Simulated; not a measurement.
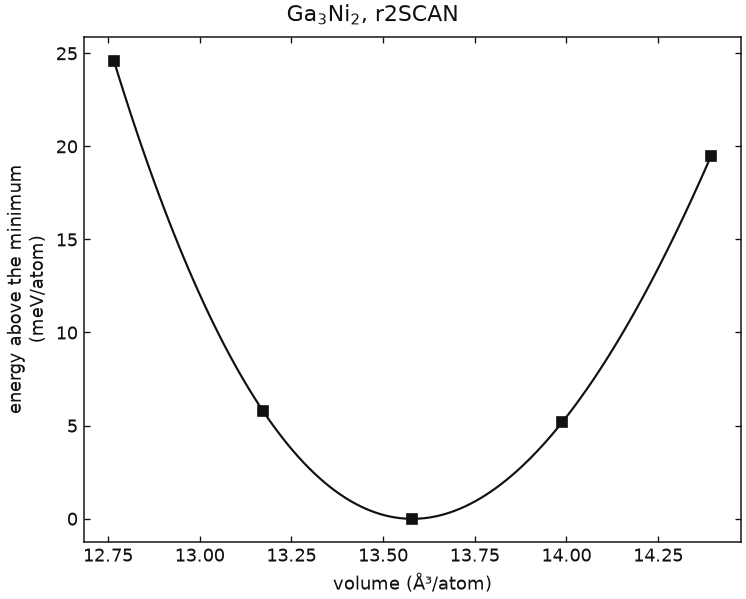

Plotted: energy above the minimum against volume for Ga₃Ni₂, space group P-3m1 (No. 164).

The given structure:
```yaml
crystal:
  lattice:
    - [4.01834, 0.00000, 0.00000]
    - [-2.00917, 3.47998, 0.00000]
    - [0.00000, 0.00000, 4.85569]
  atoms:
    - { symbol: Ga, position: [0.00000, 0.00000, 0.00000] }
    - { symbol: Ga, position: [0.33333, 0.66667, 0.64058] }
    - { symbol: Ga, position: [0.66667, 0.33333, 0.35942] }
    - { symbol: Ni, position: [0.33333, 0.66667, 0.14200] }
    - { symbol: Ni, position: [0.66667, 0.33333, 0.85800] }
```

Method: third-order Birch-Murnaghan fit to density functional energies at scaled volumes of the given relaxed cell, shape and atoms relaxed at each volume (as far as symmetry leaves them free); energies count from the fitted minimum; plane waves with PAW datasets, Γ-centred k mesh. Level: r2SCAN, no spin polarisation.

- wave cutoff: 500 eV
- k mesh: 12×12×8
- occupations: Gaussian
- smearing width: 0.1 eV

From this curve and the settings, what does the calculation give for the pressure at the same points?

The pressure falls from 10.31 GPa at volume 12.765 Å³/atom to −7.24 GPa at 14.395 Å³/atom, and changes sign near 13.58 Å³/atom.

| volume (Å³/atom) | pressure (GPa) |
| --- | --- |
| 12.765 | 10.31 |
| 13.173 | 4.70 |
| 13.580 | 0.00 |
| 13.988 | −3.94 |
| 14.395 | −7.24 |

Keep in mind: no spin polarisation, a magnetic state may lie lower.

Wall time of the runs with 5 atoms in the input, where recorded: r2SCAN fixed-volume relaxation (4 runs), 2.8 to 3.5 min each; r2SCAN cell relaxation, 4.9 min. They ran on one thread of Arm Neoverse V2. Launch command: `dft run input.yaml --threads 1 --pin off --max-ram 2560MiB --backend cpu --events-out ev --progress --plain --runs-dir out`. The times give a sense of scale, and aren't a controlled comparison. The hosts were shared, and the program was a development build.
